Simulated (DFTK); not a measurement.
```
W O
1.0
     3.80620    0.00000    0.00000
     0.00000    3.80620    0.00000
     0.00000    0.00000    3.80620
W O
1 3
Cartesian
  0.0000 0.0000 0.0000
  1.9031 0.0000 0.0000
  0.0000 1.9031 0.0000
  0.0000 0.0000 1.9031
```

Space group Pm-3m; a structure from a database of computed crystals, not necessarily the ambient phase; computed pressure about 3 GPa in this cell.

Theory: DFTK 0.8.2, Kohn-Sham DFT of a periodic cell, PBE, dojo.nc.sr.PBE.v0_4_1.standard.upf.

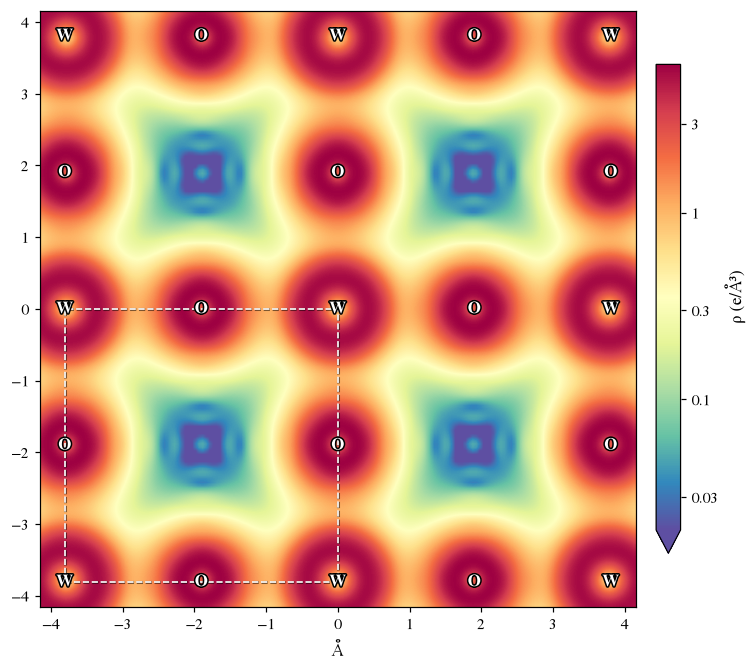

WO3. Valence electron density on the (100) plane of the conventional cell.

The density is the valence pseudo-density of a pseudopotential calculation; it isn't the true density close to the nuclei.

Read the bonding off the picture.

Answer.
- The plane passes through W and O nuclei.
- W–O (1.90 Å): ρ is about 1.1 e/Å³ halfway.
- The density dies away to nearly zero in the voids.

The PBE single point behind this (4 atoms in its input) took 86 s of wall time on one thread of AMD EPYC 9R45 (Zen 5). Launch command: `julia --threads=1 run.jl`. The host was shared, so the time is rough.
